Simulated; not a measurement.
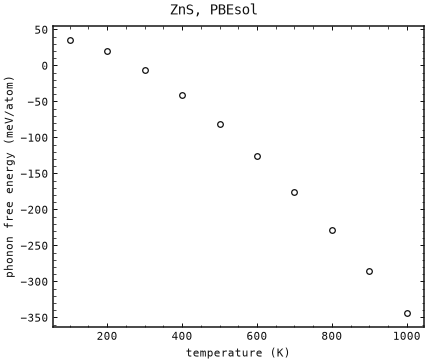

**Figure.** Phonon free energy against temperature for ZnS, space group P6_3mc (No. 186).

The phonon free energy falls from 36 meV/atom at temperature 100 K to −344 meV/atom at 1000 K. The zero point phonon energy is 39.4 meV/atom.

How it was computed, with an electronic-structure code: plane-wave density functional theory, PAW datasets, Gaussian smearing 0.05 eV: harmonic lattice thermodynamics at fixed volume from displacements in the supercell given. Level: PBEsol, no spin polarisation.

- PAW set: soft_2
- wave cutoff: 420 eV
- k mesh of unit cell: 8×8×4
- supercell: (2, 2, 1)

Cell as given: a = 3.782 Å, b = 3.782 Å, c = 6.210 Å, α = 90.00°, β = 90.00°, γ = 120.00°; 4 atoms.

Time and hardware: the PBEsol phonon run behind this needed 54 s on 4 threads of Intel Xeon Platinum 8259CL (Skylake/Cascade Lake), with a peak memory of 1.3 GiB. The host was shared, so the time is rough. The program was a development build.
